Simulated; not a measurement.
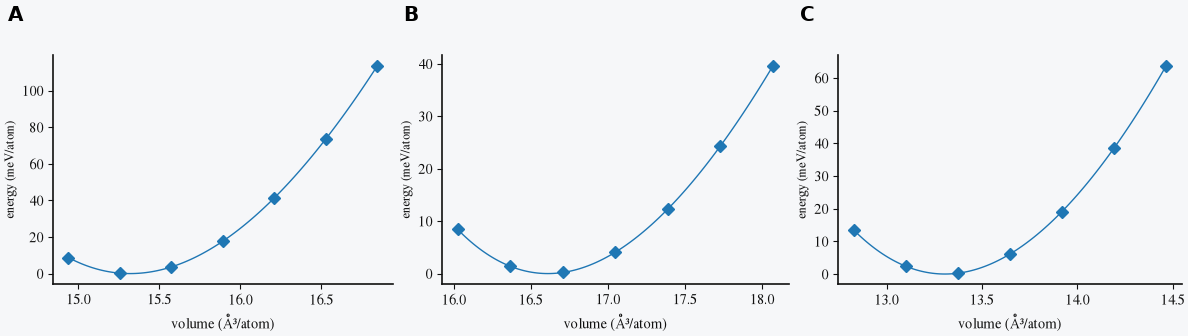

Each panel shows the energy against volume for one of these solids: Ag, Fm-3m (No. 225); Mo, Im-3m (No. 229); Si₂W, P6_222 (No. 180).

Computed with an electronic-structure code: plane-wave DFT, no spin polarisation; energies at scaled volumes of the given cell, shape and fractions fixed, counted from the fit's minimum, third-order Birch-Murnaghan fit. Level: PBEsol.

Match the panels to the solids.

Answer. A is Mo (energy from 0 meV/atom to 114 meV/atom, V0 15.32 Å³/atom, B0 283 GPa); B is Ag (energy from 0.21 meV/atom to 39.62 meV/atom, V0 16.61 Å³/atom, B0 120 GPa); C is Si₂W (energy from 0.25 meV/atom to 63.71 meV/atom, V0 13.31 Å³/atom, B0 235 GPa).

For Si₂W, limits of the calculation: shape and atomic fractions are frozen while scaling, which makes layered, chain and framework solids too stiff.

Time and hardware: 3 timed runs behind this (PBEsol equation of state) took 14 to 23 s of wall time each, on 1 to 4 threads of Intel Xeon Platinum 8375C (Ice Lake) or Intel Xeon at 2.3 GHz. The hosts were shared with other jobs. The program was a development build.
